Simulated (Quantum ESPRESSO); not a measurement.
# Energy of KBr along an even scaling of the cell

System: KBr (Fm-3m, 2 atoms in the cell).
Method: Kohn-Sham DFT of a periodic cell, PBE, SSSP 1.3 efficiency PBE, no spin polarisation (Quantum ESPRESSO 7.5).

The 7 runs differ only in the geometry, by an even scaling of the cell at fixed fractional positions. The structure derives from an entry of the Crystallography Open Database.

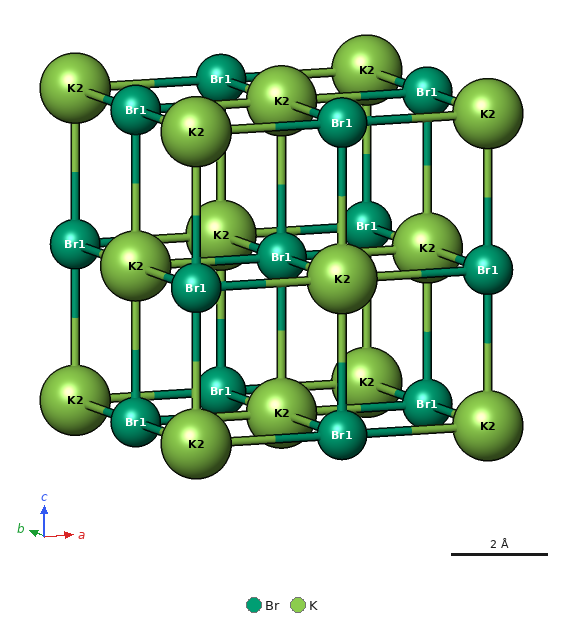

Figure 1. The structure of run 4 (ball-and-stick view of the cell 4 times as large as that of the calculation, set on its symmetry axes, seen slightly off an axis; atoms are numbered from 1 in the order of the input).

## Input of run 4
```
&CONTROL
  calculation = 'scf'
  prefix = 'pwscf'
  outdir = './tmp'
  pseudo_dir = './pseudo'
  tprnfor = .true.
  tstress = .true.
  disk_io = 'nowf'
/
&SYSTEM
  ibrav = 0
  nat = 2
  ntyp = 2
  ecutwfc = 60
  ecutrho = 480
  nbnd = 14
  occupations = 'smearing'
  smearing = 'fd'
  degauss = 0.00367493
/
&ELECTRONS
  conv_thr = 4d-10
  electron_maxstep = 120
  mixing_beta = 0.5
/
ATOMIC_SPECIES
Br    79.9040 br_pbe_v1.4.uspp.F.UPF
K     39.0983 K.pbe-spn-kjpaw_psl.1.0.0.UPF
CELL_PARAMETERS angstrom
   0.0000000000    3.3000000000    3.3000000000
   3.3000000000    0.0000000000    3.3000000000
   3.3000000000    3.3000000000    0.0000000000
ATOMIC_POSITIONS crystal
Br     0.5000000000    0.5000000000    0.5000000000
K      0.0000000000    0.0000000000    0.0000000000
K_POINTS automatic
7 7 7 0 0 0
```

Command:
```bash
OMP_NUM_THREADS=1 pw.x -in pw.in > pw.out
```

Run 3 differs from it as follows:
```diff
-   0.0000000000    3.3000000000    3.3000000000
-   3.3000000000    0.0000000000    3.3000000000
-   3.3000000000    3.3000000000    0.0000000000
+   0.0000000000    3.2778516817    3.2778516817
+   3.2778516817    0.0000000000    3.2778516817
+   3.2778516817    3.2778516817    0.0000000000
```

## Results, with one run withheld

```tsv
run	volume per atom (Å³)	free energy per atom, from the lowest run given (meV)	pressure (GPa)	gap on the mesh (eV)
1	33.781	20.72	1.89	4.61
2	34.500	13.18	1.44	4.55
3	35.218	?	?	?
4	35.937	3.56	0.69	4.44
5	36.656	1.11	0.37	4.38
6	37.374	0.00	0.09	4.33
7	38.093	0.10	−0.17	4.28
```

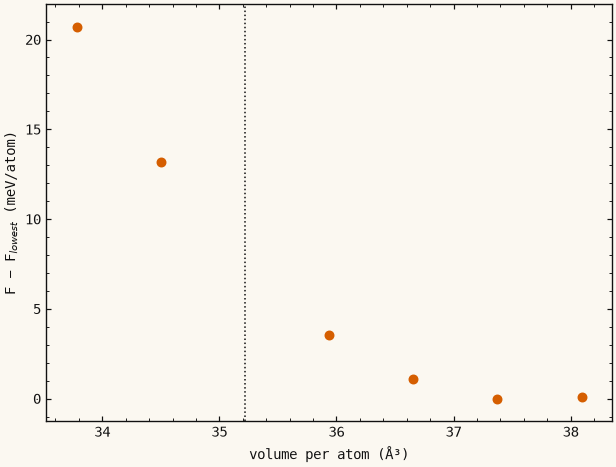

Figure 2. Free energy per atom of the runs given; the dotted line marks run 3.

What should run 3 give?

A cubic polynomial in V^(−2/3) (the Birch–Murnaghan form), fitted to the 6 runs given, misses them by under 0.01 meV per atom. With x = V^(−2/3) − 0.09172 Å⁻², it reads F = 3.2903 + 2499.5 x + 4.6661e+05 x² + 2.0402e+06 x³ (meV per atom). At run 3 it gives 7.53 meV per atom, and the run itself gives 7.53. The slope of the fit gives a pressure −dF/dV of 1.07 GPa there, and the run prints 1.04 GPa. The fit has its minimum at 37.668 Å³ per atom, where V d²F/dV² gives 13.5 GPa: the bulk modulus at this level, since symmetry fixes the shape and the positions. The gap on the mesh goes, without turning, from 4.61 eV in run 1 to 4.28 eV in run 7; run 3 has 4.49 eV. These are gaps of this functional on this mesh, which can miss the band edges; they aren't the measured gap.

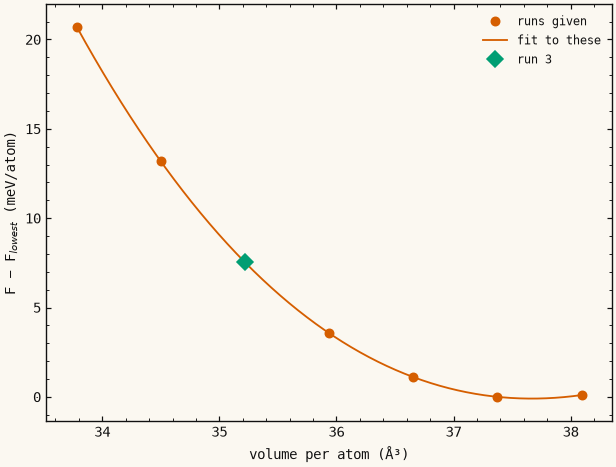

Figure 3. The fit and the withheld run.

## Some lines of the output (run 3)
```
[...]
     unit-cell volume          =     475.3292 (a.u.)^3
     number of k points=    20  Fermi-Dirac smearing, width (Ry)=  0.0037
     total energy              =    -160.10745505 Ry
     total energy              =    -160.11655833 Ry
     total energy              =    -160.11701626 Ry
     total energy              =    -160.11708152 Ry
     total energy              =    -160.11708571 Ry
     total energy              =    -160.11708605 Ry
     total energy              =    -160.11708608 Ry
     the Fermi energy is     2.9308 ev
!    total energy              =    -160.11708608 Ry
     The total energy is F=E-TS. E is the sum of the following terms:
     Computing stress (Cartesian axis) and pressure
          total   stress  (Ry/bohr**3)                   (kbar)     P=       10.44
```

Time and hardware: 7 timed runs behind this (PBE single point; inputs of 2 atoms) needed 27 to 32 s of wall time each (median 30 s), on one thread of Intel Xeon 6975P-C (Granite Rapids). The hosts were shared with other jobs, which can slow a run.
